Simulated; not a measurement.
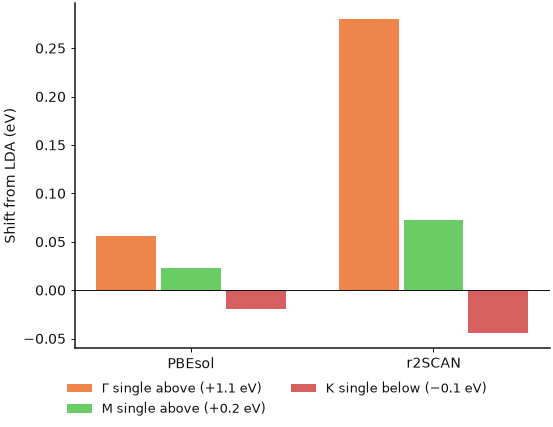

Levels near the Fermi level of Hf, space group P6/mmm, 3 atoms in the cell (a = 4.962 Å, c = 3.086 Å (hexagonal axes)), a metal, by three methods on one cell, as shifts from LDA. Each level is counted from the Fermi level of its run and named by k point, degeneracy (spin aside) and side; the legend gives its LDA energy. The cell is at −7 GPa in LDA.

**Which method departs most from LDA, and how?**

r2SCAN: it moves Γ single above by +0.28 eV, M single above by +0.07 eV and K single below by −0.04 eV. At these levels the other method stays within 0.06 eV of LDA.

| method | Γ single above (eV) | M single above (eV) | K single below (eV) |
| --- | --- | --- | --- |
| LDA | 1.05 | 0.18 | −0.09 |
| PBEsol | 1.11 | 0.20 | −0.11 |
| r2SCAN | 1.33 | 0.25 | −0.13 |

Settings. LDA: all-electron LAPW, 6×6×9 k mesh, Fermi-Dirac smearing of 0.05 eV. PBEsol: all-electron LAPW, 6×6×9 k mesh, Fermi-Dirac smearing of 0.05 eV. r2SCAN: all-electron LAPW, 6×6×9 k mesh, Fermi-Dirac smearing of 0.05 eV. No run carries moments or holds spin-orbit coupling.

Spin-orbit coupling is left out, which matters for Hf. The k mesh is thin for a metal, so its Fermi level is uncertain. This isn't the form of Hf at room conditions, which is hcp. The Fermi levels are those of this mesh and smearing.

Wall-clock times with 3 atoms in the input: LDA single point, 17 s; r2SCAN single point, 19 s; PBEsol band structure, 32 s. They ran on 2 threads of Arm Neoverse V2. Launch command: `dft run input.yaml --threads 2 --pin off --max-ram 8192MiB --backend cpu --events-out ev --progress --plain --runs-dir out`. The times give a sense of scale, and aren't a controlled comparison. The hosts were shared, so the times are rough. The program was a development build.
